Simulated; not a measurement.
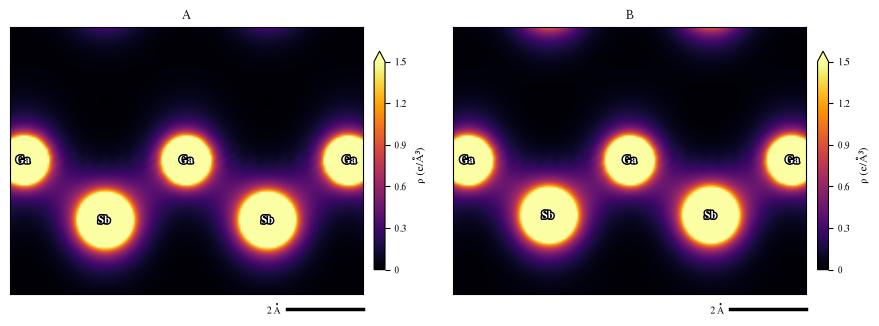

GaSb. The valence pseudo-density of two cells that differ in size and shape, on the (11̄0) plane of each (indices in the axes of the calculation cell), at one length scale and on one colour scale: A has 28.8 Å³ an atom and B 26.4.

All numbers below come from an electronic-structure code, DFT PBE, scalar-relativistic, plane waves, PAW.

In a PAW calculation such maps are meaningful between the atoms, not at the nuclei.

The larger cell:

```xyz
2
Lattice="0.0000 2.9055 3.1479 3.1479 0.0000 3.1479 3.1479 2.9055 0.0000" Properties=species:S:1:pos:R:3 pbc="T T T"
Ga    0.0000    0.0000    0.0000
Sb    4.7218    4.3582    4.7218
```

The smaller cell: a = 4.274 Å, b = 4.099 Å, c = 4.274 Å, α = 61.34°, β = 57.32°, γ = 61.34°.

Question: What changes from the larger cell to the smaller?

Answer: From the larger cell to the smaller, the shortest Ga–Sb contact goes from 2.66 to 2.58 Å, and the density at its midpoint from 0.41 to 0.46 e/Å³; the pressure goes from 1.9 to 8 GPa.

Run times: of two timed runs behind this (PBE single point; inputs of 2 atoms), the shorter took 12 s of wall time and the longer 13 s, on one thread of Intel Xeon 6975P-C (Granite Rapids). The hosts were shared, and the program was a development build.
